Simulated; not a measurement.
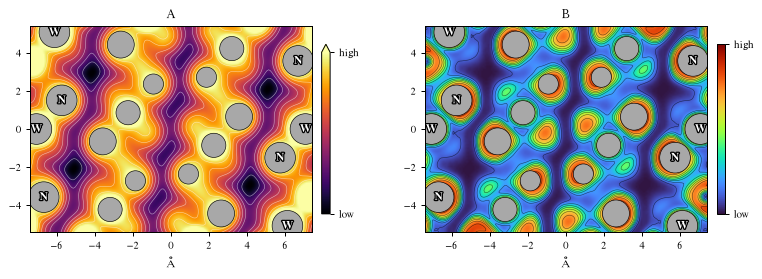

WN₂: 2 fields on the (111) plane of the conventional cell, with unlabelled colour scales. Grey discs cover the atomic cores.

Space group R-3m.

Level of theory: DFT PBEsol+D3(BJ), scalar-relativistic, plane waves, PAW.

The panels show electron localisation function and valence pseudo-density in some order. Assign them.

Answer. Panel A: valence pseudo-density. Panel B: electron localisation function. From the grid: W–N (2.01 Å): ρ is about 0.96 e/Å³ halfway; the ELF peaks at about 0.80 in the valence shell of N, 0.6 Å from its nucleus, and drops to about 0.30 between the two atoms.

The PBEsol+D3(BJ) single point behind this (9 atoms in its input) took 26 s of wall time on one thread of Arm Neoverse V1, with a peak memory of 0.49 GiB. The host was shared, so the time is rough. The program was a development build.
